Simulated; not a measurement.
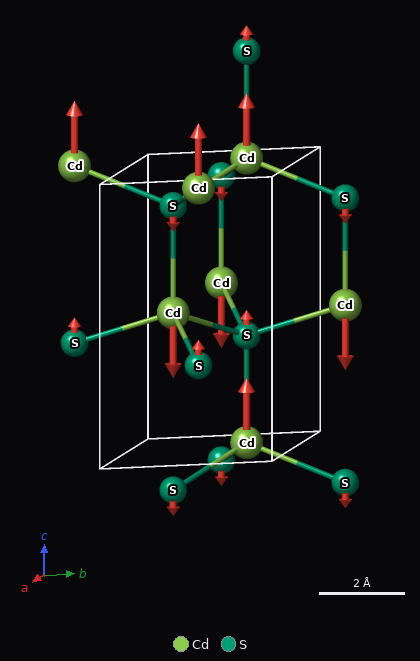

One vibrational mode of crystalline CdS at the zone centre. The red arrows give the relative displacements of the atoms. A ball-and-stick model of the cell of the calculation, seen slightly off an axis.

Computed with DFT PBE, scalar-relativistic, plane waves, PAW. (plane-wave cutoff 420 eV; k-point mesh 12 × 12 × 4; occupations fixed; no spin polarisation)

Frequencies are those without the non-analytic (LO–TO) term.

Q: What mode is this, and where does it lie in the spectrum?

A: This is the B₁ mode at 3.86 THz, optical level 2 of 6, counted from below, silent by symmetry (neither infrared- nor Raman-active). All motion is along c; atoms of one kind move against one another, with no net shift of any sublattice; the kinetic energy is shared as Cd 98 %, S 2 %.

A run of the PBE phonon calculation behind this took 40 min of wall time on one thread of Intel Xeon at 2.5 GHz (Skylake/Cascade Lake), with a peak memory of 2 GiB. The host was shared with other jobs. The program was a development build.
